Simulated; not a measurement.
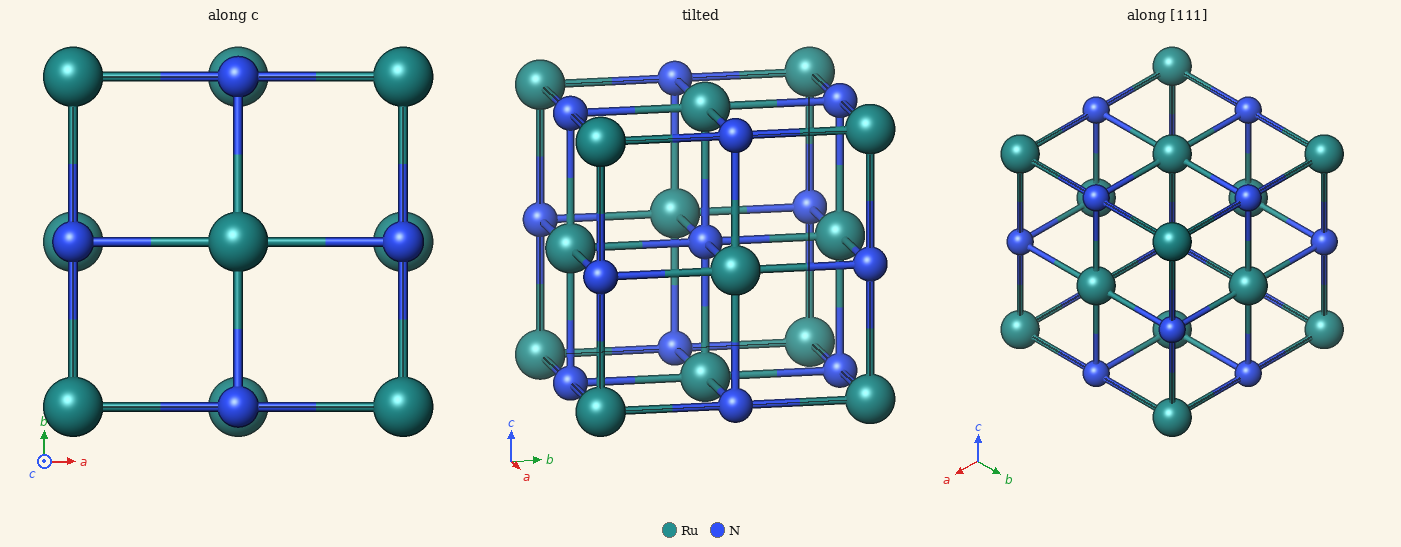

The figure gives a ball-and-stick picture of the atoms, viewed along the c axis, slightly off an axis and along [111]. The wireframe shows the conventional unit cell.

Cell constants: a = 4.30 Å, b = 4.30 Å, c = 4.30 Å, α = 90.00°, β = 90.00°, γ = 90.00°.

### What composition does the cell have?

RuN. The cell holds 4 Ru, 4 N, counting shared atoms by their share.

### To which lattice type does it belong?

Face-centred cubic.

### Identify the space group.

Fm-3m (No. 225), with Ru on 4a and N on 4b.

### Structure type?

Rock salt (NaCl type).

### Give the coordination environment of N.

Each N has six Ru in an octahedral arrangement at about 2.2 Å.

### How far does the bonding extend?

The bonds build a three-dimensional framework.

It goes back to a structure listed in the Materials Project, with elements exchanged, so it need not be a known form of the compound. The geometry was optimised with DFT r2SCAN, scalar-relativistic, plane waves, PAW.

Cost: the r2SCAN cell relaxation behind this (2 atoms in its input) took 26 s of wall time on one thread of virtual AMD Turin (Zen 5), with a peak memory of 0.52 GiB. The host was shared with other jobs. The program was a development build.
